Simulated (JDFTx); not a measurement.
# TiB2: band-structure run

System: TiB2 (P6/mmm, 3 atoms in the cell).
Method: Kohn-Sham DFT of a periodic cell, LDA, PseudoDojo-SR-LDA-0.4.1-standard, no spin polarisation (JDFTx 1.7.0 (patched build)).

The structure derives from an entry of the Crystallography Open Database.

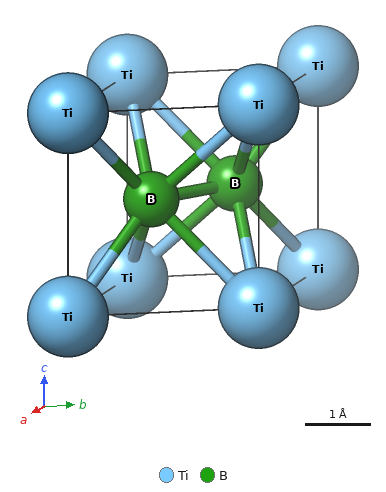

Fig. 1: The structure (ball-and-stick view of the cell of the calculation, seen slightly off an axis). Near neighbours in the crystal (not all of them lie inside the picture): Ti has 12 B at 2.38 Å; B has 3 B at 1.75 Å and 6 Ti at 2.38 Å.

### Input file
```
include TiB2.lattice
coords-type Lattice
include TiB2.ionpos

ion-species pseudo/Ti.upf
ion-species pseudo/B.upf
elec-cutoff 42 336
elec-ex-corr lda-PW
elec-smearing Fermi 0.0018374661
elec-n-bands 15
electronic-minimize nIterations 30 energyDiffThreshold 1e-06
davidson-band-ratio 1.3
forces-output-coords Cartesian
include path.kpoints
symmetries none
fix-electron-density run.$VAR

dump-name bands.$VAR
dump End Ecomponents EigStats BandEigs Kpoints Forces
```

### File TiB2.lattice
```
lattice \
    5.7243583767    -2.8621791884     0.0000000000 \
    0.0000000000     4.9574397745     0.0000000000 \
    0.0000000000     0.0000000000     6.1007918207
```

### File TiB2.ionpos
```
ion Ti     0.0000000000     0.0000000000     0.0000000000 1
ion B      0.6666666667     0.3333333333     0.5000000000 1
ion B      0.3333333333     0.6666666667     0.5000000000 1
```

### File path.kpoints
```
kpoint +0.0000000000 +0.0000000000 +0.0000000000 0.020000000000
kpoint +0.1000000000 +0.0000000000 +0.0000000000 0.020000000000
kpoint +0.2000000000 +0.0000000000 +0.0000000000 0.020000000000
kpoint +0.3000000000 +0.0000000000 +0.0000000000 0.020000000000
kpoint +0.4000000000 +0.0000000000 +0.0000000000 0.020000000000
kpoint +0.5000000000 +0.0000000000 +0.0000000000 0.020000000000
kpoint +0.4444444444 +0.1111111111 +0.0000000000 0.020000000000
kpoint +0.3888888889 +0.2222222222 +0.0000000000 0.020000000000
kpoint +0.3333333333 +0.3333333333 +0.0000000000 0.020000000000
kpoint +0.2857142857 +0.2857142857 +0.0000000000 0.020000000000
kpoint +0.2380952381 +0.2380952381 +0.0000000000 0.020000000000
kpoint +0.1904761905 +0.1904761905 +0.0000000000 0.020000000000
kpoint +0.1428571429 +0.1428571429 +0.0000000000 0.020000000000
kpoint +0.0952380952 +0.0952380952 +0.0000000000 0.020000000000
kpoint +0.0476190476 +0.0476190476 +0.0000000000 0.020000000000
kpoint +0.0000000000 +0.0000000000 +0.0000000000 0.020000000000
kpoint +0.0000000000 +0.0000000000 +0.1000000000 0.020000000000
kpoint +0.0000000000 +0.0000000000 +0.2000000000 0.020000000000
kpoint +0.0000000000 +0.0000000000 +0.3000000000 0.020000000000
kpoint +0.0000000000 +0.0000000000 +0.4000000000 0.020000000000
kpoint +0.0000000000 +0.0000000000 +0.5000000000 0.020000000000
kpoint +0.0833333333 +0.0000000000 +0.5000000000 0.020000000000
kpoint +0.1666666667 +0.0000000000 +0.5000000000 0.020000000000
kpoint +0.2500000000 +0.0000000000 +0.5000000000 0.020000000000
kpoint +0.3333333333 +0.0000000000 +0.5000000000 0.020000000000
kpoint +0.4166666667 +0.0000000000 +0.5000000000 0.020000000000
kpoint +0.5000000000 +0.0000000000 +0.5000000000 0.020000000000
kpoint +0.4444444444 +0.1111111111 +0.5000000000 0.020000000000
kpoint +0.3888888889 +0.2222222222 +0.5000000000 0.020000000000
kpoint +0.3333333333 +0.3333333333 +0.5000000000 0.020000000000
kpoint +0.2916666667 +0.2916666667 +0.5000000000 0.020000000000
kpoint +0.2500000000 +0.2500000000 +0.5000000000 0.020000000000
kpoint +0.2083333333 +0.2083333333 +0.5000000000 0.020000000000
kpoint +0.1666666667 +0.1666666667 +0.5000000000 0.020000000000
kpoint +0.1250000000 +0.1250000000 +0.5000000000 0.020000000000
kpoint +0.0833333333 +0.0833333333 +0.5000000000 0.020000000000
kpoint +0.0416666667 +0.0416666667 +0.5000000000 0.020000000000
kpoint +0.0000000000 +0.0000000000 +0.5000000000 0.020000000000
kpoint +0.5000000000 +0.0000000000 +0.5000000000 0.020000000000
kpoint +0.5000000000 +0.0000000000 +0.4000000000 0.020000000000
kpoint +0.5000000000 +0.0000000000 +0.3000000000 0.020000000000
kpoint +0.5000000000 +0.0000000000 +0.2000000000 0.020000000000
kpoint +0.5000000000 +0.0000000000 +0.1000000000 0.020000000000
kpoint +0.5000000000 +0.0000000000 +0.0000000000 0.020000000000
kpoint +0.3333333333 +0.3333333333 +0.0000000000 0.020000000000
kpoint +0.3333333333 +0.3333333333 +0.1000000000 0.020000000000
kpoint +0.3333333333 +0.3333333333 +0.2000000000 0.020000000000
kpoint +0.3333333333 +0.3333333333 +0.3000000000 0.020000000000
kpoint +0.3333333333 +0.3333333333 +0.4000000000 0.020000000000
kpoint +0.3333333333 +0.3333333333 +0.5000000000 0.020000000000
```

Machine: 1 thread of Arm Neoverse V2, 24 GiB of memory available, shared host.

Launch command:
```bash
jdftx -c 1 -i bands.in -o bands.out
```

### What the program printed
```
*************** JDFTx 1.7.0 (patched build) ***************

Input parsed successfully to the following command list (including defaults):
[... the input with its defaults ...]

---------- Initializing the Grid ----------
R =
[      5.72436     -2.86218            0  ]
[            0      4.95744            0  ]
[            0            0      6.10079  ]
unit cell volume = 173.129
G =
[    1.09762   0.633713         -0  ]
[          0    1.26743          0  ]
[          0         -0     1.0299  ]
Minimum fftbox size, Smin = [  48  48  52  ]
Chosen fftbox size, S = [  48  48  54  ]

---------- Initializing tighter grid for wavefunction operations ----------
R =
[      5.72436     -2.86218            0  ]
[            0      4.95744            0  ]
[            0            0      6.10079  ]
unit cell volume = 173.129
G =
[    1.09762   0.633713         -0  ]
[          0    1.26743          0  ]
[          0         -0     1.0299  ]
Minimum fftbox size, Smin = [  36  36  36  ]
Chosen fftbox size, S = [  36  36  36  ]

---------- Exchange Correlation functional ----------
Initalized Slater LDA exchange.
Initalized Perdew-Wang LDA correlation.

---------- Setting up pseudopotentials ----------
Width of ionic core gaussian charges (only for fluid interactions / plotting) set to 0

Reading pseudopotential file 'pseudo/Ti.upf':
  'Ti' pseudopotential, 'SLA  PW   NOGX NOGC' functional
  Generated using ONCVPSP code by D. R. Hamann
  12 valence electrons, 4 orbitals, 6 projectors, 1001 radial grid points, with lMax = 2
    3S    l: 0   occupation:  2.0   eigenvalue: -2.288285
    3P    l: 1   occupation:  6.0   eigenvalue: -1.425511
    3D    l: 2   occupation:  2.0   eigenvalue: -0.164055
    4S    l: 0   occupation:  2.0   eigenvalue: -0.168820
  Core radius for overlap checks: 1.61 bohrs.

Reading pseudopotential file 'pseudo/B.upf':
  'B' pseudopotential, 'SLA  PW   NOGX NOGC' functional
  Generated using ONCVPSP code by D. R. Hamann
  3 valence electrons, 2 orbitals, 4 projectors, 1001 radial grid points, with lMax = 1
    2S    l: 0   occupation:  2.0   eigenvalue: -0.344843
    2P    l: 1   occupation:  1.0   eigenvalue: -0.136532
  Core radius for overlap checks: 1.18 bohrs.

Initialized 2 species with 3 total atoms.

Folded 50 k-points by 1x1x1 to 50 k-points.

---------- Setting up k-points, bands, fillings ----------
No reducable k-points.
Computing the number of bands and number of electrons
Calculating initial fillings.
nElectrons:  18.000000   nBands: 15   nStates: 50

----- Setting up reduced wavefunction bases (one per k-point) -----
average nbasis = 2252.220 , ideal nbasis = 2250.808

---------- Setting up ewald sum ----------
Optimum gaussian width for ewald sums = 1.851456 bohr.
Real space sum over 1089 unit cells with max indices [  5  5  4  ]
Reciprocal space sum over 2197 terms with max indices [  6  6  6  ]

---------- Allocating electronic variables ----------
Reading n from file 'run.n' ... done
Initializing wave functions:  linear combination of atomic orbitals

----------- Band structure minimization -------------
Minimization will be done independently for each quantum number.

---- Minimization of quantum number:     0  [ +0.0000000 +0.0000000 +0.0000000 ]  0.040000000 ----
BandDavidson: Iter:   0  Eband: +0.108020315178921
BandDavidson: Iter:   1  Eband: +0.101079874449545  dEband: -6.940441e-03
BandDavidson: Iter:   2  Eband: +0.100419419171273  dEband: -6.604553e-04
BandDavidson: Iter:   3  Eband: +0.100323663741599  dEband: -9.575543e-05
[... 738 lines of inner loops ...]
BandDavidson: Iter:  10  Eband: +0.097283334237869  dEband: -1.093662e-06
BandDavidson: Iter:  11  Eband: +0.097282573126983  dEband: -7.611109e-07
BandDavidson: Converged (dEband<1.000000e-06)
	FillingsUpdate:  mu: +0.548186206  nElectrons: 18.000000
WARNING: these k-points are no uniform mesh, so that mu and the fillings of partly filled bands are only those of these points: take mu from the calculation that made the density or potential.

Dumping 'bands.eigStats' ...
	eMin: -1.523895 at state 0 ( [ +0.000000 +0.000000 +0.000000 ] spin 0 )
	HOMO: +0.545307 at state 19 ( [ +0.000000 +0.000000 +0.400000 ] spin 0 )
	mu  : +0.548186
	LUMO: +0.549865 at state 10 ( [ +0.238095 +0.238095 +0.000000 ] spin 0 )
	eMax: +0.930648 at state 45 ( [ +0.333333 +0.333333 +0.100000 ] spin 0 )
	HOMO-LUMO gap: +0.004558
	Optical gap  : +0.009041 at state 10 ( [ +0.238095 +0.238095 +0.000000 ] spin 0 )
Done!
```

### Key numbers

| quantity | value |
| --- | --- |
| outcome | converged |
| space group (tolerance 0.01 Å) | P6/mmm (191) |
| electrons treated | 18 |
| Fermi energy of the self-consistent step | 14.817 eV |
| gap on the band path | 0.00 eV |
| wall time | 16 s |
| peak memory | 0.1 GiB |
